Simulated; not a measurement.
LiB$_{24}$N$_{24}$: several calculations on one system

**1. Relaxation**

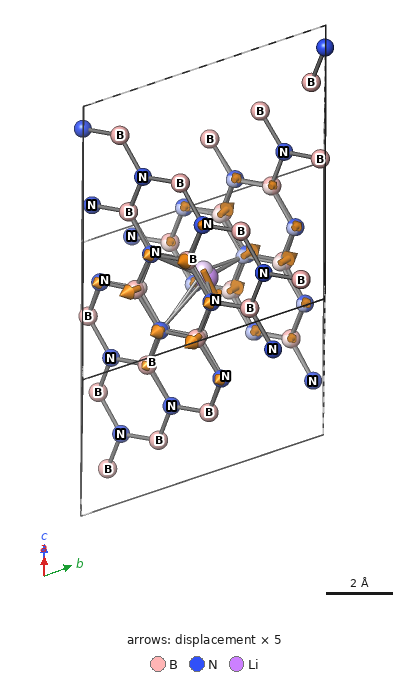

This is a relaxation of a defect cell of composition LiB24N24. The starting structure is drawn faded, the final one solid; orange arrows show the displacements, 5 times their true length.

A ball-and-stick model of the cell of the calculation (origin shifted), seen from a free direction.

Case: Li interstitial, charge +0, atoms relaxed at the host's cell.

Level of theory: DFT PBE+D3(BJ), scalar-relativistic, plane waves, PAW. Set-up: plane-wave cutoff 420 eV; k-point mesh 2 × 2 × 2; occupations gaussian; smearing width 0.01 eV; mesh shifted by (0.5, 0.5, 0.5); collinear spin; atoms relaxed in a fixed cell; force threshold 0.025 eV/Å; at most 45 steps.

> Atoms of which element are displaced furthest, and by how much?

Lithium: up to 0.26 Å, against 0.17 Å for nitrogen.

> What happened in the run?

The atom that moves furthest is the Li atom (0.26 Å along [−2 1 −1]). By element the largest moves are Li 0.26 Å, N 0.17 Å, B 0.17 Å. The lattice vectors keep their values. Among the contacts that change: B–Li 1.923 → 2.225 Å, Li–N 1.886 → 2.168 Å, B–Li 2.022 → 2.227 Å, Li–N 1.875 → 1.958 Å. Bond angles that change, for instance: N–Li–N 125.2° → 139.9°, B–N–Li 63.0° → 72.8°, B–N–Li 138.5° → 128.9°. After 5 geometry steps the energy has fallen by 0.475 eV per cell of the calculation. The largest force component goes from 1.6 to 0.0084 eV/Å. The program noted that the starting moments weren't kept.

Limits of the set-up: the k-point mesh is coarse for a cell with partly filled bands; the periodic images lie only 7.9 Å apart, so the values are limited by the cell's size.

**2. Relaxation**

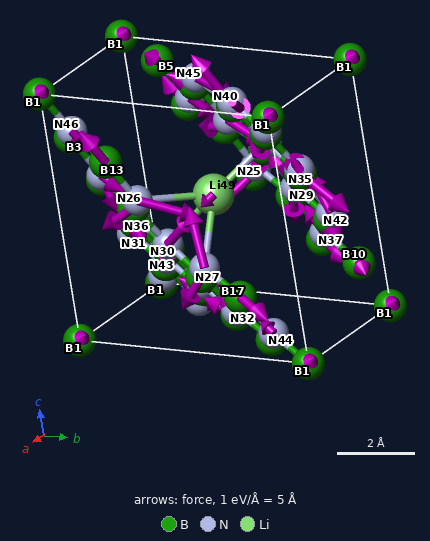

Starting geometry of a defect cell of composition LiB24N24 (cell charge +1) with the computed forces as purple arrows. The picture is a ball-and-stick view of the cell of the calculation, seen slightly off an axis.

Case: Li interstitial, charge +1, atoms relaxed at the host's cell.

These are results of an electronic-structure code, DFT PBE+D3(BJ), scalar-relativistic, plane waves, PAW, not measurements. (plane-wave cutoff 420 eV; k-point mesh 2 × 2 × 2; occupations gaussian; smearing width 0.01 eV; mesh shifted by (0.5, 0.5, 0.5); no spin polarisation; atoms relaxed in a fixed cell; force threshold 0.025 eV/Å; at most 45 steps)

What follows when this structure is relaxed?

Answer. It isn't relaxed: the largest force vector, on B atoms, is 0.36 eV/Å. The final displacements have little in common with the starting forces (cosine between the two patterns 0.28). After 3 geometry steps the energy has fallen by 25.5 meV per cell of the calculation. Largest force component: 0.36 eV/Å at the start, 0.011 eV/Å at the end. The largest move is that of a B atom, 0.048 Å along [3 −2 −2]. Largest moves by element: B 0.048 Å, N 0.039 Å, Li 0.038 Å. The cell stays as it was. Near-neighbour distances that change, for instance: Li–N 2.167 → 2.144 Å. Among the angles between lasting bonds that change: N–Li–N 139.9° → 137.7°. The run took 56 s on 4 threads of Arm Neoverse V1 (shared host), peak memory 1.4 GiB.

Limits of the set-up: the periodic images lie only 7.9 Å apart, so the values are limited by the cell's size; the cell is charged, on a uniform background, and energies carry no finite-size correction.

**3. Defect**

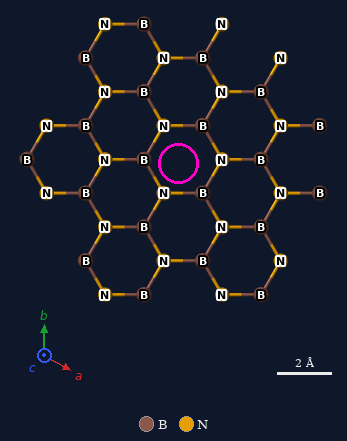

Perfect BN. The picture is a ball-and-stick view of the atoms within 6.0 Å of one point, in a slice 3.4 Å thick across the line of sight, seen along the c axis.

All numbers below come from DFT PBE+D3(BJ), scalar-relativistic, plane waves, PAW. Set-up: plane-wave cutoff 420 eV; k-point mesh 2 × 2 × 2; occupations gaussian; smearing width 0.01 eV; mesh shifted by (0.5, 0.5, 0.5); collinear spin. The cell is small and the k-mesh coarse, so the numbers are rough. The axes drawn are those of the host's conventional cell.

An extra lithium atom is put between the host's atoms (an interstitial) at the ringed place, in charge state 0. The supercell has 48 sites, and the atoms are relaxed at the host's cell.

Predict the relaxed surroundings of the defect.

The Li atom starts with 4 N at 1.87 to 2.18 Å, 4 B at 1.92 to 2.22 Å around its place and ends with 4 N at 1.96 to 2.17 Å, 3 B at 2.23 Å. Of the host's atoms, a nitrogen atom moves furthest from its site, by 0.18 Å. The Li atom itself moves 0.27 Å from where it was put. Relaxing the atoms from the host's sites lowers the energy by 0.47 eV. At a tolerance of 0.02 Å the relaxed supercell has space group Cm.

The relaxed defect, seen from the same direction:

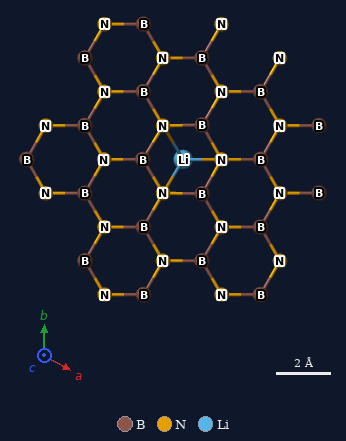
